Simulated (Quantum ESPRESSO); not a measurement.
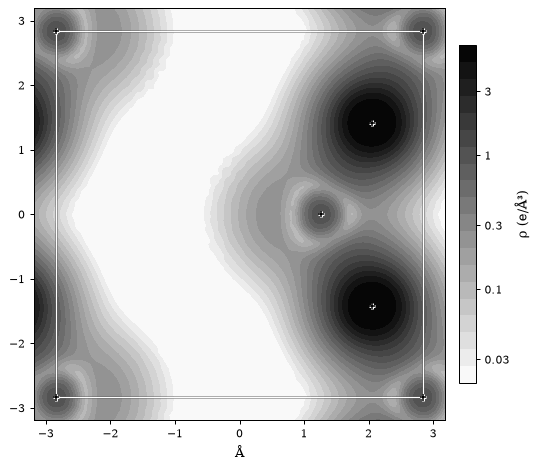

The valence pseudo-density on a plane through atoms (crosses mark nuclei in the plane).

Method: Quantum ESPRESSO 7.5, Kohn-Sham DFT of a periodic cell, PBE, SSSP 1.3 efficiency PBE.

Candidates:
A. SiO₂, a = 5.68 Å, b = 5.68 Å, c = 11.32 Å, α = 90.00°, β = 90.00°, γ = 90.00°. Space group I4₁22; a cell that goes back to a database of computed crystals (as listed there, or changed since), not necessarily the ambient phase.
B. AlN, a = 4.07 Å, b = 4.07 Å, c = 4.07 Å, α = 90.00°, β = 90.00°, γ = 90.00°. Space group Fm-3m; a cell that goes back to a database of computed crystals (as listed there, or changed since), not necessarily the ambient phase.
C. CuO, a = 4.69 Å, b = 3.43 Å, c = 5.13 Å, α = 90.00°, β = 99.65°, γ = 90.00°. Space group Cc; not relaxed (largest force 0.8 eV/Å); computed pressure about 5 GPa in this cell.

> Which system is this?

Candidate A: SiO₂ on the (001) plane of the conventional cell, which holds Si and O. Si–O (1.63 Å): the density is about 1.2 e/Å³ at the midpoint.

Timing: 3 timed runs behind this (PBE single point; inputs of 2 to 12 atoms) took 17 s to 4 min of wall time each, on 1 to 2 threads or MPI ranks of Arm Neoverse V1. The hosts were shared with other jobs, which can slow a run.
